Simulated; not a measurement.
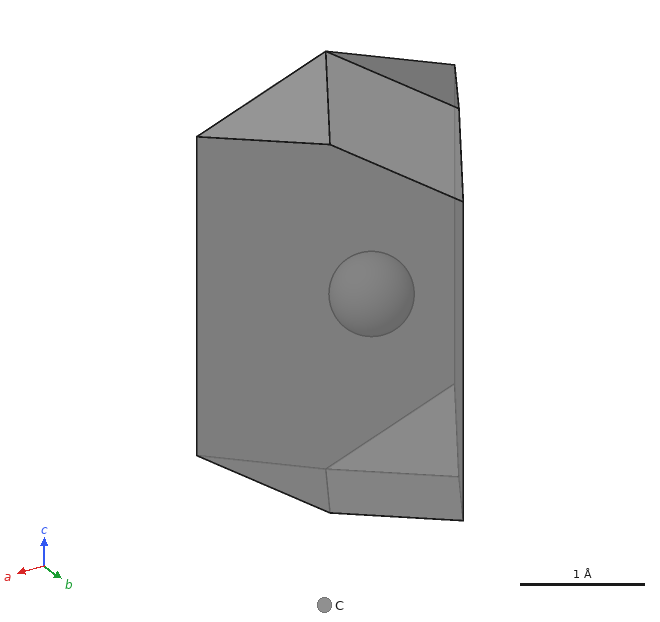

The polyhedron is the computed Voronoi (Dirichlet) cell of the central atom: each face lies in the plane that bisects the line to a neighbour. Central atom: C (8h) in C; faces take the colour of the neighbour behind them. Origin: a calculation's input that goes back to an entry of the Crystallography Open Database (an earlier step may have relaxed or displaced it).

C, space group Fmmm (No. 69), a = 2.456 Å, b = 4.254 Å, c = 6.696 Å, α = 90.00°, β = 90.00°, γ = 90.00°

| site | Wyckoff | x | y | z |
| --- | --- | --- | --- | --- |
| C | 8h | 0.5000 | 0.6667 | 0.0000 |

Q: How many faces does the cell have, and of which kinds?

A: 9 faces, index ⟨4,2,0,3⟩.

Q: What is the volume of this Voronoi cell?

A: 8.7 Å³, equal to the mean volume per atom.

Q: Tabulate the neighbours by distance and solid angle.

A:
```
neighbour  faces  distance (Å)  solid angle (% of sphere)
        C      3          1.42                       87.3
        C      2          3.42                        6.4
        C      4          3.57                        6.2
```

Timing: a run of the PBE single point behind this (2 atoms in its input) needed 5.3 s of wall time on 2 threads (processor not recorded). The program was a development build.
